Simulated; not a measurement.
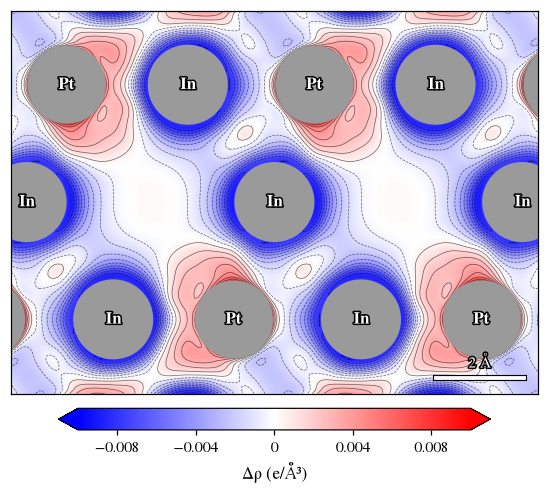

In3Pt2: difference of two self-consistent densities at the same geometry, ρ(r2SCAN) − ρ(PBE), on the (110) plane of the conventional cell. Grey discs cover the cores, where the PAW densities can't be compared. Cores are masked to 0.9 Å (In) and 0.9 Å (Pt).

Space group P-3m1. Spin-orbit coupling, left out here, splits and shifts the levels of such heavy elements, by tenths of an eV up to several eV. The cell comes from a database of computed structures, not from a measurement.

Both runs: unnamed code, scalar-relativistic, plane waves and PAW, same cutoff, k-points and PAW files (made with PBE).

**How does the change of level move the electrons?**

Against PBE, and outside the masked cores, the largest gain lies at the edge of the masked core of Pt, and the largest loss lies at the edge of the masked core of In.
- Bader charges are In +0.71 and Pt −1.06 e with PBE and In +0.76 and Pt −1.15 e with r2SCAN. Among metals such charges hang on how the charge between the atoms is shared out.
- At this volume the pressure is 4 GPa with PBE and 0 GPa with r2SCAN.

Time and hardware: of two timed runs behind this (inputs of 5 atoms), the shorter took 38 s of wall time and the longer 48 s, on 2 threads of Intel Xeon at 2.7 GHz. Launch command: `dft run input.yaml --threads 2 --pin off --max-ram 4096MiB --backend cpu --events-out ev --progress --plain --runs-dir out`. The hosts were shared with other jobs. The program was a development build.
